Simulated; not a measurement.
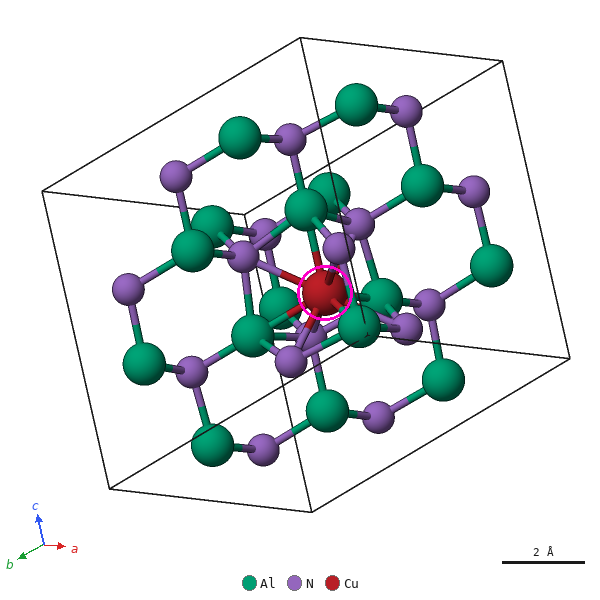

View from a general direction, drawn as a ball-and-stick model. The supercell is drawn as a box. The host is AlN, in a cell of 32 sites, and the cell carries a charge of +1. A ring marks the defect's site.

Q: Which defect is modelled here, and what are its neighbours?

A: An interstitial copper atom. It is bonded to six N and four Al (about 2.2 Å to N, 2.1 Å to Al).

The numbers come from DFT PBE, scalar-relativistic, plane waves, PAW, using plane waves to 420 eV, k-points on a 2×2×2 grid, Gaussian smearing of 0.01 eV, collinear spins.

Q: Is a magnetic moment found?

A: No net moment in this solution.

The atoms were relaxed in the host's cell with the program, DFT PBE, scalar-relativistic, plane waves, PAW.

Time and hardware: the PBE relaxation behind this (33 atoms in its input) took 32 s of wall time on 4 threads of Intel Xeon 6975P-C (Granite Rapids), with a peak memory of 1.2 GiB. The machine was shared, and the program was a development build.
